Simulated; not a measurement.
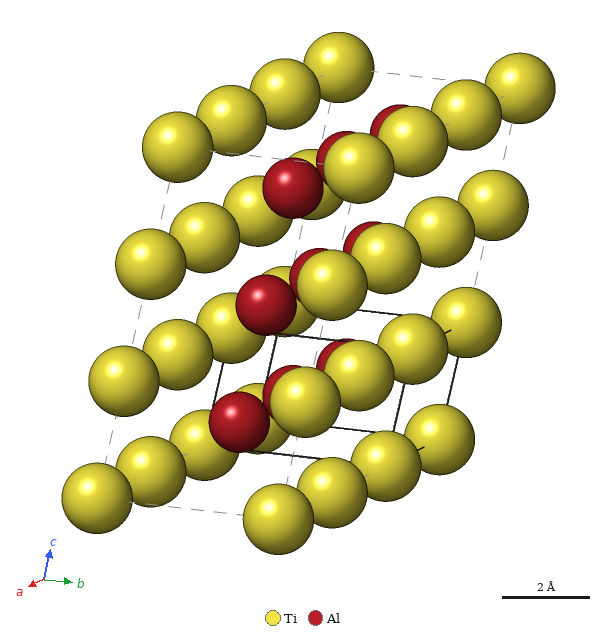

A spheres-only rendering, viewed from a general direction. Solid lines give the conventional unit cell, repeated here 3×1×3 times. Cell: a = 2.867 Å, b = 4.678 Å, c = 2.867 Å, α = 90.00°, β = 120.00°, γ = 90.00°.

It has the composition TiAl. It is primitive monoclinic, space group Pm (No. 6). Content of the cell: 1 Ti, 1 Al (Z = 1). Ti is linked to six Ti and six Al in a distorted anticuboctahedral arrangement (about 2.9 Å to Ti, 2.8 to 3.0 Å to Al). Each Al has six Ti and six Al in a distorted anticuboctahedral arrangement (about 2.8 to 3.0 Å to Ti, 2.9 Å to Al).

The starting point was a structure listed in the Materials Project. The cell was then strained or its atoms displaced on purpose. The program was used for an electronic-structure calculation on it.

The PBEsol single point behind this (2 atoms in its input) needed 34 s (wall time) on one thread (processor not recorded). The program was a development build.
